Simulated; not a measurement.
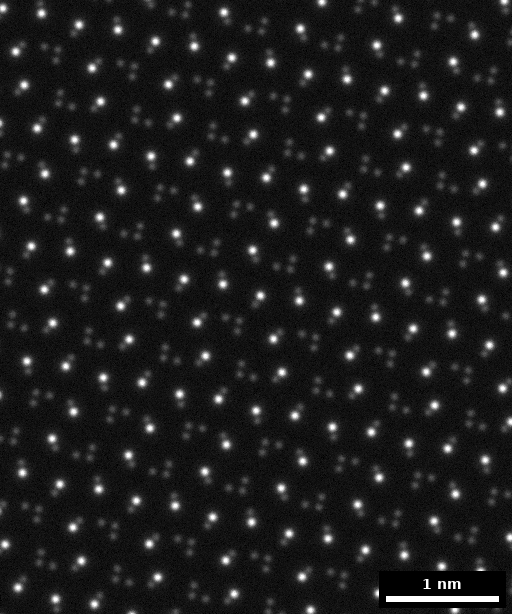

HAADF-like image of Cs2S5 (P2_12_12_1, No. 19) along [010]. Simulation: incoherent imaging, intensity Z^1.6 per atom, probe width 0.50 Å, thin sample. The probe carries 25 % of its weight in a tail 2.5 times as wide. The display is stretched by a gamma of 0.65; percentages refer to the linear signal. Shot noise was added. Atomic positions: the geometry relaxed with the program, DFT PBE, scalar-relativistic, plane waves, PAW.

### Interpret the image.

The columns repeat on a rectangular net of 7.02 × 20.35 Å (plane group p2gg). The brightest columns hold 1 Cs per repeat; in falling brightness follow 1 S (about 15 %). Brightness is counted from the darkest point of the image. The closest visible columns (Cs and S) are 0.85 Å apart in projection. Along the beam the structure repeats every 7.13 Å (by the cell; the image doesn't show it).

The PBE cell relaxation behind this (28 atoms in its input) took 12 min of wall time on 4 threads of Intel Xeon Platinum 8559C (Emerald Rapids), with a peak memory of 3.6 GiB. The host was shared with other jobs. The program was a development build.
